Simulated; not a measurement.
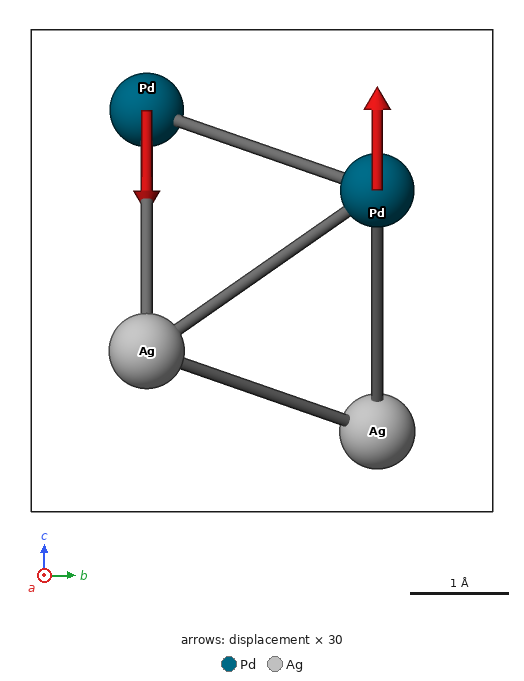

This is a relaxation of solid AgPd (set up in Pmmn). The starting structure is drawn; red arrows show the displacements (the part carried along by the change of the cell is left out), 30 times their true length.

Style: ball-and-stick. Shown: the cell of the calculation, along the a axis.

Case: 2 of 4 Ag sites taken by Pd, cell and atoms relaxed.

Theory: DFT PBE, scalar-relativistic, plane waves, PAW. (plane-wave cutoff 420 eV; k-point mesh 14 × 10 × 8; occupations gaussian; smearing width 0.1 eV; no spin polarisation; cell and atoms relaxed; force threshold 0.015 eV/Å; at most 60 steps)

Q: Atoms of which element are displaced furthest, and by how much?

A: Palladium: up to 0.036 Å, against 0.001 Å for silver.

Q: What did the optimiser do to the structure, and how much energy did it gain?

A: The largest moves relative to the cell, 0.036 Å, are those of Pd atoms. By element the largest moves are Pd 0.036 Å, Ag 0.001 Å. Cell: a 2.851 → 2.852 Å (0.0 %), b 4.722 → 4.698 Å (−0.5 %), c 4.938 → 4.923 Å (−0.3 %). Volume −0.7 %. Some distances before and after: Ag–Pd 2.851 → 2.813 Å, Pd–Pd 2.878 → 2.848 Å, Ag–Pd 2.851 → 2.877 Å, Ag–Ag 2.878 → 2.869 Å. The space group stays Pmmn (No. 59). After 3 accepted moves (4 points after the start) the energy has fallen by 10.4 meV per cell of the calculation. Largest force component: 0.2 eV/Å at the start, 0.0059 eV/Å at the end. The pressure goes from −0.96 to 0.00 GPa. The SCF was repeated once at an unchanged geometry on a basis and grid sized afresh for the cell, which shifted the energy by 0.2 meV per cell of the calculation at most. Cost: 87 s on 1 thread of Intel(R) Xeon(R) 6975P-C (Granite Rapids) (shared host), peak memory 0.79 GiB.
